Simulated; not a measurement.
System: InP$_{3}$ (slab).

```
CELL_PARAMETERS angstrom
5.39961 0.00000 0.00000
0.00000 7.42997 0.00000
0.00000 0.00000 26.35990
ATOMIC_POSITIONS crystal
In 0.69760 0.00000 0.28452
P 0.72740 0.50000 0.29088
P 0.74334 0.27676 0.34642
P 0.74334 0.72324 0.34642
P 0.15009 0.72324 0.35707
P 0.15009 0.27676 0.35707
P 0.16603 0.50000 0.41262
In 0.19583 0.00000 0.41897
In 0.64431 0.50000 0.43278
P 0.67412 0.00000 0.43913
P 0.69005 0.77676 0.49468
P 0.69005 0.22324 0.49468
P 0.09681 0.22324 0.50532
P 0.09681 0.77676 0.50532
P 0.11275 0.00000 0.56087
In 0.14255 0.50000 0.56722
In 0.59103 0.00000 0.58103
P 0.62083 0.50000 0.58738
P 0.63677 0.27676 0.64293
P 0.63677 0.72324 0.64293
P 0.04352 0.72324 0.65358
P 0.04352 0.27676 0.65358
P 0.05946 0.50000 0.70912
In 0.08926 0.00000 0.71548
```

Not relaxed (largest force component 0.7 eV/Å).

Computed with DFT PBEsol, scalar-relativistic, plane waves, PAW.

What can the converged valence pseudo-density and electron localisation function tell about the bonding?

P–P (2.21 Å): the density is about 0.76 e/Å³ at the midpoint; the ELF peaks at about 0.90 between the atoms.
In–P (2.64 Å): ρ is about 0.39 e/Å³ halfway; the ELF peaks at about 0.90 in the valence shell of P, 0.8 Å from its nucleus, and is about 0.55 at the midpoint.

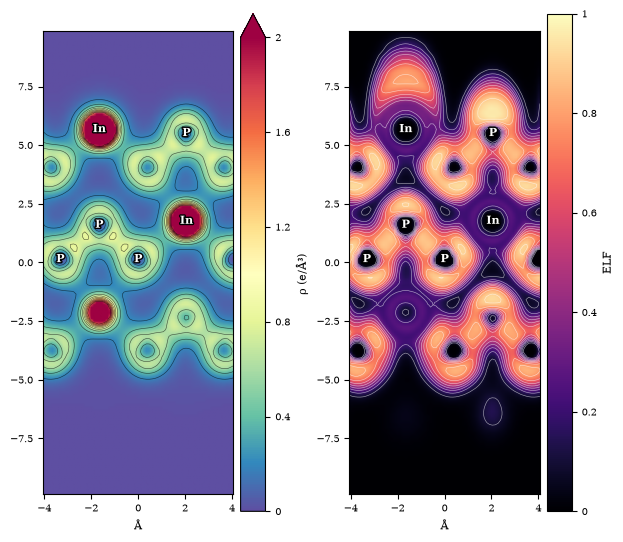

Computed valence pseudo-density and electron localisation function on the (100) plane of the calculation cell, a cut from vacuum to vacuum, in this order. Atoms just off the plane (P, 0.3 Å away and In, 0.5 Å away) can leave unmarked features too.

The density is the valence pseudo-density of a PAW calculation; it isn't the true density close to the nuclei.

The PBEsol single point behind this (24 atoms in its input) took 2 min of wall time on 2 threads of Intel Xeon Platinum 8259CL (Skylake/Cascade Lake), with a peak memory of 2.2 GiB. The command was `dft run input.yaml --threads 2 --pin off --max-ram 5120MiB --backend cpu --events-out ev --progress --plain --runs-dir out`. The host was shared with other jobs. The program was a development build.
